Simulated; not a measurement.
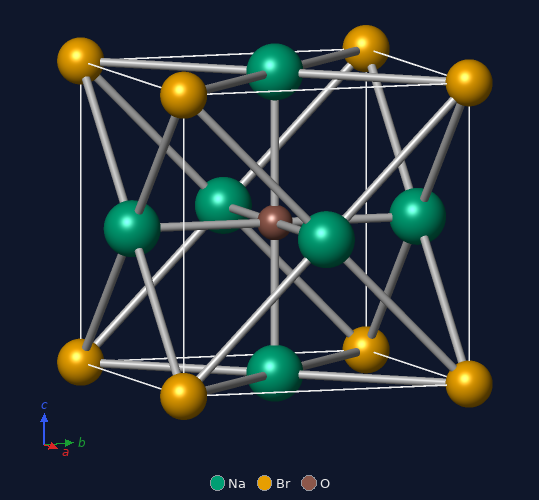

The structure above is drawn in ball-and-stick style and viewed slightly off an axis. The edges of the conventional unit cell are marked.

Na$_{3}$BrO, cubic antiperovskite, space group Pm-3m (No. 221), a = 4.536 Å, b = 4.536 Å, c = 4.536 Å, α = 90.00°, β = 90.00°, γ = 90.00°. Its origin is a structure listed in the Materials Project. Earlier steps of the study, as a rule a relaxation of our own, may have changed the cell and positions, so they can lie some per cent off the listed ones. A calculation with the program used it as input.

This one geometry was computed with an electronic-structure code (DFT, plane waves, PAW) at three levels of theory: r2SCAN, PBE and HSE06. It was relaxed beforehand with r2SCAN.

Q: Which level gives the highest pressure at this volume, and what does that say about its equilibrium volume?

A: Highest: PBE (1.6 GPa), which points to the largest equilibrium volume. Lowest, with the smallest volume: r2SCAN (0.0 GPa) and HSE06 (0.4 GPa). Levels within 0.5 GPa of each other can't be told apart.

Q: How does the band gap change with the level of theory?

A: PBE: a gap of 2.02 eV, direct; r2SCAN: a gap of 2.61 eV, direct; HSE06: a gap of 3.38 eV, direct.

Q: Collect the results in a table.

A:
| level | cutoff (eV) | k-mesh of the run's cell | gap (eV) | pressure (GPa) |
| --- | --- | --- | --- | --- |
| r2SCAN | 500 | 6×6×6 | 2.61 | 0.0 |
| PBE | 420 | 6×6×6 | 2.02 | 1.6 |
| HSE06 | 420 | 4×4×4 | 3.38 | 0.4 |

Gaps are taken on the k-mesh or band path of each run.

Wall-clock times with 5 atoms in the input: PBE single point, 1.1 s; r2SCAN single point, 2.7 s; HSE06 single point, 20 s. They ran on 4 threads of Arm Neoverse V1. Launch command: `dft run input.yaml --threads 4 --pin off --max-ram 4608MiB --backend cpu --events-out ev --progress --plain --runs-dir out`. The times give a sense of scale, and aren't a controlled comparison. The hosts were shared, and the program was a development build.
